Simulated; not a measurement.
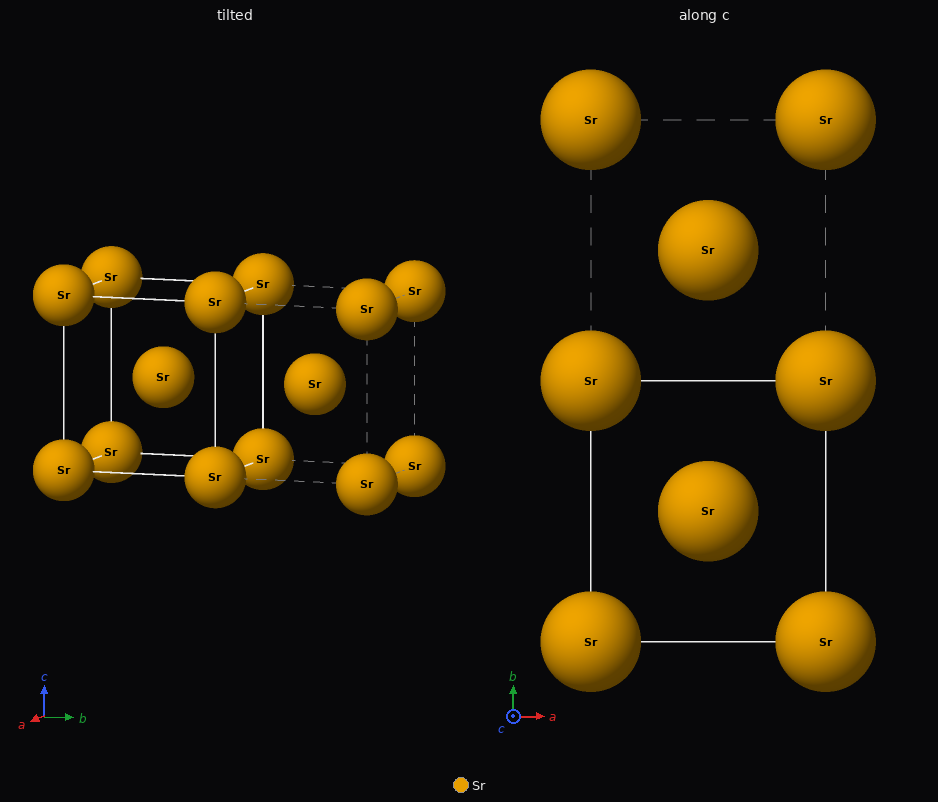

Structure drawing (spheres-only), viewed slightly off an axis and along the c axis. A 1×2×1 array of cells is drawn; the conventional unit cell has the solid edges. Cell: a = 4.365 Å, b = 4.850 Å, c = 5.335 Å, α = 90.00°, β = 90.00°, γ = 90.00°.

The element is strontium. The structure has Immm (No. 71) symmetry and a body-centred orthorhombic lattice. The cell holds two atoms. Sr bonds to ten Sr at about 4.2 to 4.4 Å.

The cell started as a measured structure from the Crystallography Open Database. The cell was then strained or its atoms displaced on purpose. It was run through an electronic-structure code as a DFT input.

Time and hardware: the PBE single point behind this took 10 s on one thread (processor not recorded). The program was a development build.
